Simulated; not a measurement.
# A series of single points on Li₄Nb₄O₁₁

System: Li₄Nb₄O₁₁ (defect cell, 19 atoms in the cell, total charge +2).
Method: DFT PBEsol, scalar-relativistic, plane waves, PAW, PAW set soft_1, no spin polarisation.

The 5 runs differ only in the geometry, by a shift of atoms along one path in a fixed cell. The shift s is measured from run 3: O18 moves along the Cartesian direction (−0.97, −0.12, 0.19). The structure derives from an entry of the Crystallography Open Database.

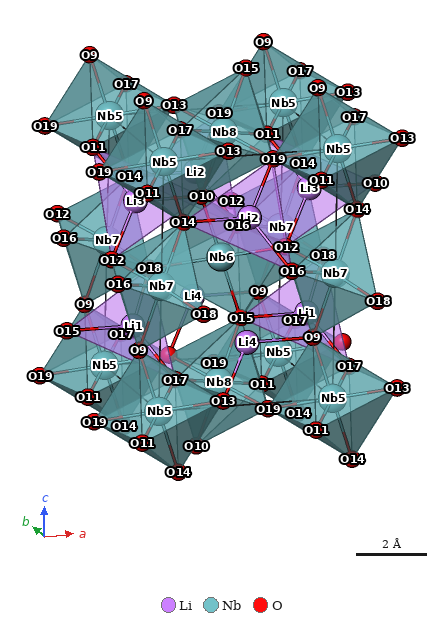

Figure 1. The structure of run 3 (polyhedral view of the cell of the calculation, seen slightly off an axis; polyhedra are completed across the faces of the cell; atoms are numbered from 1 in the order of the input).

**Input of run 3**
```yaml
crystal:
  lattice:
    - [5.1825903872, 0.0, 0.0]
    - [0.0, 2.9921699552, -4.5492247954]
    - [0.0, 5.9843399104, 4.5492247953]
  atoms:
    - { symbol: Li, position: [0.0, 0.5, 0.25] }
    - { symbol: Li, position: [0.5, 0.0, 0.75] }
    - { symbol: Li, position: [0.0, 0.5, 0.75] }
    - { symbol: Li, position: [0.5, 0.0, 0.25] }
    - { symbol: Nb, position: [0.0, 0.0, 0.0] }
    - { symbol: Nb, position: [0.5, 0.5, 0.5] }
    - { symbol: Nb, position: [0.0, 0.0, 0.5] }
    - { symbol: Nb, position: [0.5, 0.5, 0.0] }
    - { symbol: O, position: [0.8795714442, 0.0, 0.25] }
    - { symbol: O, position: [0.3795714442, 0.5, 0.75] }
    - { symbol: O, position: [0.8102142779, 0.6897857221, 0.9397857221] }
    - { symbol: O, position: [0.8102142779, 0.3102142779, 0.5602142779] }
    - { symbol: O, position: [0.3102142779, 0.8102142779, 0.0602142779] }
    - { symbol: O, position: [0.1204285558, 0.0, 0.75] }
    - { symbol: O, position: [0.6204285558, 0.5, 0.25] }
    - { symbol: O, position: [0.6897857221, 0.8102142779, 0.5602142779] }
    - { symbol: O, position: [0.1897857221, 0.3102142779, 0.0602142779] }
    - { symbol: O, position: [0.1459078493, 0.6802116723, 0.4397857221] }
    - { symbol: O, position: [0.6897857221, 0.1897857221, 0.9397857221] }
total_charge: 2
basis:
  ecutwfc: 420
kpoints:
  mp_grid: { grid: [4, 4, 4] }
hamiltonian:
  xc: pbesol
  pseudopotentials: { kind: paw, paw: { folder: soft_1 } }
scf:
  occupations: { method: gaussian, width: 0.05 }
output:
  forces: true
  stress: true
  eigenvalues: true
  write_density: true
  write_potential: true
  elf: true
  volumetric_format: npy
```

Command:
```bash
dft run input.yaml --threads 4 --pin off --max-ram 8192MiB --backend cpu --events-out ev --progress --plain --runs-dir out
```

Run 2 differs from it as follows:
```diff
-    - { symbol: O, position: [0.1459078493, 0.6802116723, 0.4397857221] }
+    - { symbol: O, position: [0.1897857221, 0.6897857221, 0.4397857221] }
```

**Results, with one run withheld**

```csv
run,shift s of O18 (Å),"free energy per atom, from the lowest run given (meV)",gap on the mesh (eV),force along the path (eV/Å)
1,−0.4666,0.00,0.48,2.089
2,−0.2333,?,?,?
3,0.0000,6.97,0.51,−2.282
4,0.2334,44.13,0.56,−3.698
5,0.4667,96.60,0.58,−4.822
```

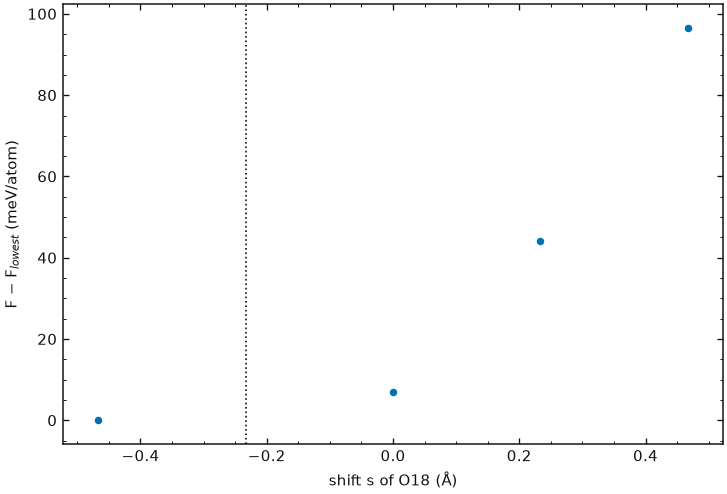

Figure 2. Free energy per atom of the runs given; the dotted line marks run 2.

Fit the runs given and predict run 2.

A quadratic polynomial in the coordinate, fitted to the 4 runs given, misses them by at most 1.55 meV per atom. With x = s − 0.0584, it reads F = 14.859 + 125.96 x + 185.31 x² (meV per atom). At run 2 it gives −6.12 meV per atom, and the run itself gives −9.90. The slope of the fit gives a force −dF/ds of −0.339 eV/Å along the path (summed over the atoms that move), and the printed forces give −0.377 eV/Å. The fit has its minimum at s = −0.2815 Å. The gap on the mesh lies between 0.47 eV (run 2) and 0.58 eV (run 5); run 2 has 0.47 eV. These are gaps of this functional on this mesh, which can miss the band edges; they aren't the measured gap.

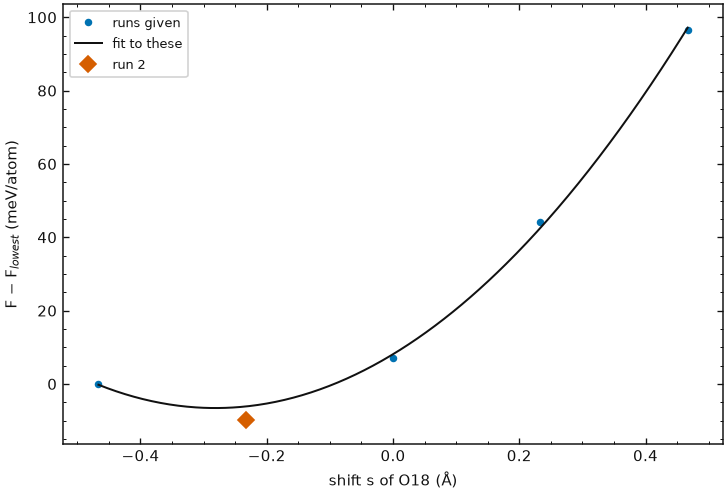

Figure 3. The fit and the withheld run.

**Output, shortened to warnings, some set-up lines, iterations and results (run 2)**
```
Warning: [file] the record states the generating functional pbe (its physics header spells it `PBE`), which answers neither for hamiltonian.xc's functional nor for the pbesol family's — results may be inconsistent (PPs are generated against a specific XC)
Warning: [file] the record states the generating functional pbe (its physics header spells it `PBE`), which answers neither for hamiltonian.xc's functional nor for the pbesol family's — results may be inconsistent (PPs are generated against a specific XC)
Warning: [file] the record states the generating functional pbe (its physics header spells it `PBE`), which answers neither for hamiltonian.xc's functional nor for the pbesol family's — results may be inconsistent (PPs are generated against a specific XC)
Basis set: ecut = 420 eV, 4163 PW (Γ), exchange–correlation on 72×80×108 points (8 copies of the dense FFT grid, shifted against one another)
Symmetry: 1 space group operations
k-points: 36 of 64 (time reversal used)
Initial density: superposition of atomic densities (chi_scale 0.1, normalization cell, long waves kept (reshape's long-wave potential 0.23 eV rms))
[...]
SCF iter   1: F=—  HF=-25003.779824 eV  |F-HF|=—  |Δ(HF+E_count)|=         —  Δρ=1.02e-1  dr2=2.35e1  ethr=3.10e-3  ⟨swp⟩=6.0  Hψ=11115  notcnv=0  defer=33
SCF iter   2: F=—  HF=-25000.031734 eV  |F-HF|=—  |Δ(HF+E_count)|=    3.75e0  Δρ=4.49e-2  dr2=5.00e0  ethr=3.10e-3  ⟨swp⟩=2.2  Hψ=5209  notcnv=0  defer=421
SCF iter   3: F=—  HF=-24999.151344 eV  |F-HF|=—  |Δ(HF+E_count)|=   8.80e-1  Δρ=1.00e-2  dr2=2.44e-1  ethr=3.10e-3  ⟨swp⟩=2.2  Hψ=4124  notcnv=0  defer=422
SCF iter   4: F=—  HF=-24999.123806 eV  |F-HF|=—  |Δ(HF+E_count)|=   2.75e-2  Δρ=1.90e-3  dr2=1.25e-2  ethr=1.91e-4  ⟨swp⟩=3.3  Hψ=5695  notcnv=0  defer=433
SCF iter   5: F=—  HF=-24999.125753 eV  |F-HF|=—  |Δ(HF+E_count)|=   1.95e-3  Δρ=5.05e-4  dr2=8.55e-4  ethr=9.76e-6  ⟨swp⟩=2.0  Hψ=4455  notcnv=0  defer=433
SCF iter   6: F=—  HF=-24999.125980 eV  |F-HF|=—  |Δ(HF+E_count)|=   2.27e-4  Δρ=1.53e-4  dr2=6.66e-5  ethr=6.68e-7  ⟨swp⟩=2.0  Hψ=4235  notcnv=0  defer=433
SCF iter   7: F=—  HF=-24999.126242 eV  |F-HF|=—  |Δ(HF+E_count)|=   2.62e-4  Δρ=5.10e-5  dr2=5.63e-6  ethr=5.20e-8  ⟨swp⟩=2.0  Hψ=4869  notcnv=0  defer=433
SCF iter   8: F=—  HF=-24999.126243 eV  |F-HF|=—  |Δ(HF+E_count)|=   1.71e-6  Δρ=1.30e-5  dr2=4.40e-7  ethr=4.40e-9  ⟨swp⟩=2.0  Hψ=4715  notcnv=0  defer=433
SCF iter   9: F=-24999.126243 eV  HF=-24999.126243 eV  |F-HF|=3.26e-9  |Δ(HF+E_count)|=   1.58e-7  Δρ=2.88e-6  dr2=2.46e-8  ethr=7.81e-11  ⟨swp⟩=15.7  Hψ=21256  notcnv=0
SCF 1 converged in 9 iterations: F = -24999.126243 eV  dr2 = 2.46e-8
SCF converged after 9 iterations
Free energy (F): -24999.126243 eV
Harris-Foulkes:  -24999.126243 eV  (|F-HF|=3.26e-9)
Internal energy: -24999.126243 eV  (E = F + TS)
E sigma→0 (E₀):  -24999.126243 eV
Fermi energy:    7.829632 eV
--- Per-component energies (eV) ---
  E_band       = -1096.079586
  E_kinetic    = 3365.594806
  E_local      = -8385.963399  (includes V_loc(G=0)·N_el)
  E_nonlocal   = 857.200892
  E_hartree    = 2942.414638
  E_xc         = -1452.460078
  E_vxc        = -1818.636982  (∫ρ·V_xc dr)
  E_paw        = -13908.076129  (= ΣΔE_a)
  E_vpaw       = -999.112565  (= ΣTr[D̂ρ^β])
  E_aug_tail   = 0.009221  (compensation charges beyond the density's cutoff)
  E_ewald      = -8418.989198
  E_core_change = 1.143005  (= ΣΔE_core)
  E_smearing   = -0.000000  (= −TS)
  E_closure    = 0.000000  (closes the sum)
  E_deformation_potential = 34.210346  (in the stress; not in F)
  Σ components = -24999.126243   (vs F -24999.126243, Δ=0.00e0)
--- Forces (eV/Å), atoms counted from 1 ---
  atom   1  Li    -0.22728951    -0.41785076    -0.57870002
  atom   2  Li     0.17884226     0.61886514     0.59075776
  atom   3  Li    -0.09324633     0.48485827     0.24086421
  atom   4  Li     0.46831222    -1.24003530    -0.27180832
  atom   5  Nb    -0.16532734    -0.25701455    -0.02982124
  atom   6  Nb     2.45289180     2.92171578    -2.67752219
  atom   7  Nb    -3.62506306    -0.57694337     2.80974787
  atom   8  Nb     0.24053247    -0.11401233    -0.14194668
  atom   9  O      0.73623239     1.83128674     0.91591159
  atom  10  O     -0.01591356    -2.23763881    -0.94504173
  atom  11  O     -0.13222821     0.09879693    -0.08810586
  atom  12  O     -0.10338288    -0.77069577    -0.05221796
  atom  13  O      0.00299081     0.11731424     0.07878851
  atom  14  O      0.25167831    -1.76696557    -1.72944456
  atom  15  O     -0.65852945     1.34658623     1.85568024
  atom  16  O      0.19903246    -0.48864902    -0.11392848
  atom  17  O      0.08712261     0.20244991     0.29247080
  atom  18  O      0.34724355     0.14049356    -0.11626198
  atom  19  O      0.05613074     0.10739026    -0.03941527
  max |Σ_I F_I| component: 4.84e-5 eV/Å
--- Stress (GPa, compression-positive) ---
        3.279479      -0.059675       0.243037
       -0.059665       3.108025      -0.145503
        0.243037      -0.145495       2.129068
  P = ⅓ Tr σ = 2.8389 GPa (28.389 kbar)
```

Warnings of the run: the PAW datasets were made with another functional.

Timing: 5 timed runs behind this (PBEsol single point; inputs of 19 atoms) needed 40 to 41 s of wall time each (median 41 s), on 4 threads of Arm Neoverse N1. The hosts were shared, and the program was a development build.
